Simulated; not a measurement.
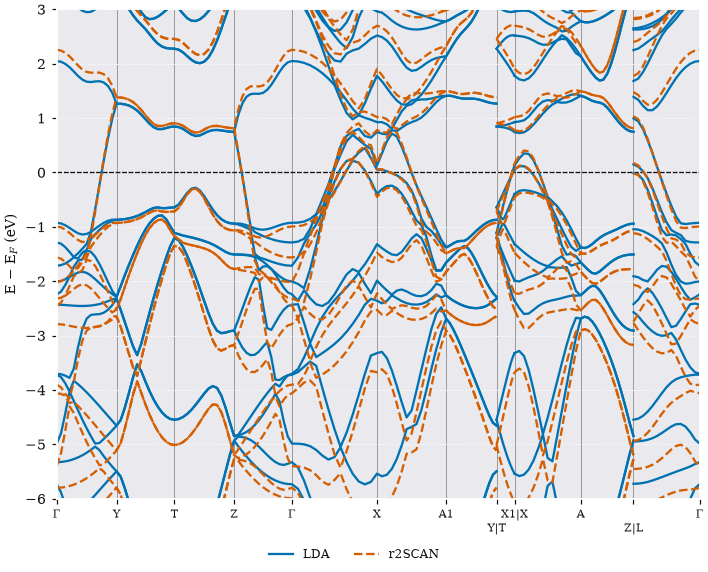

Band structures of TiSi$_{2}$, space group Fddd, 6 atoms in the primitive cell (a = 5.93 Å, b = 4.89 Å, c = 4.76 Å, α = 75.79°, β = 53.07°, γ = 51.14°), by two methods on the same cell. Each is counted from its own Fermi level.

> What changes from one method to the other?

Both give a metal. Levels within 1 eV of the Fermi level in either run differ by 0.06 eV on average and by 0.15 eV at most (between Γ and X). Filled levels 1 to 5 eV under it lie 0.26 eV deeper on average in r2SCAN than in LDA.

Settings. LDA: built-in PAW, no spin polarisation, no spin-orbit coupling, 7×7×7 k mesh, 420 eV cutoff, Fermi-Dirac smearing of 0.05 eV. r2SCAN: built-in PAW, no spin polarisation, no spin-orbit coupling, 7×7×7 k mesh, 500 eV cutoff, Fermi-Dirac smearing of 0.05 eV.

In reduced coordinates of the cell that was run, Y is (0.5, 0, 0.5), T is (1, 0.5, 0.5), Z is (0.5, 0.5, 0), X is (0, 0.413, 0.413), A1 is (0.5, 0.244, 0.744), X1 is (1, 0.587, 0.587), A is (0.5, 0.756, 0.256) and L is (0.5, 0.5, 0.5). Bands are joined in order of energy. The cell is at −5 GPa in LDA and −0 GPa in r2SCAN. The PAW data sets were made with another functional. The k mesh is thin for a metal, so its Fermi level is uncertain. The cell is a database's computed one.

Wall time of the runs with 6 atoms in the input: LDA band structure, 15 s; r2SCAN band structure, 28 s. They ran on one thread of Intel Xeon at 2.3 GHz. Launch command: `dft run input.yaml --threads 1 --pin off --max-ram 3584MiB --backend cpu --events-out ev --progress --plain --runs-dir out`. The times give a sense of scale, and aren't a controlled comparison. The hosts were shared, and the program was a development build.
